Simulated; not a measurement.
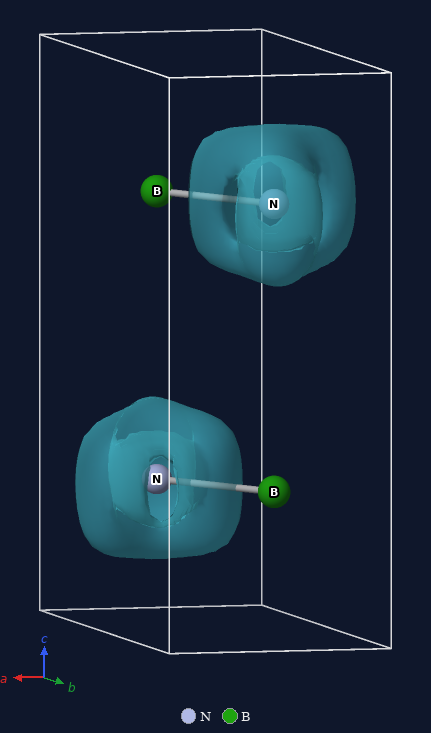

Figure 1: BN. Isosurface of the ELF at 0.75 (cyan), seen at an oblique angle. Core shells and regions of very low density are left out. Sticks mark near contacts.

Space group P6₃/mmc.

Theory: Kohn-Sham DFT of a periodic cell, PBE0, built-in PAW.

**Describe the localisation domains.**

The surface consists of two regions on N in which the atom's valence shell and bonds are merged, counted in one cell of 4 atoms. Any copies at cell faces, edges or corners count once. Profiles from the grid: B–N (1.44 Å): the ELF peaks at about 0.95 between the atoms; a polar covalent bond.

**Does the calculation give a band gap?**

It is gapped, with a Kohn–Sham gap of 6.3 eV on the k-point mesh, an upper bound to the gap of this method.

The PBE0 band structure behind this (4 atoms in its input) took 30 s on one NVIDIA H100 GPU, with 2 threads of AMD EPYC 7R13 (Zen 3). The host was shared with other jobs. The program was a development build.
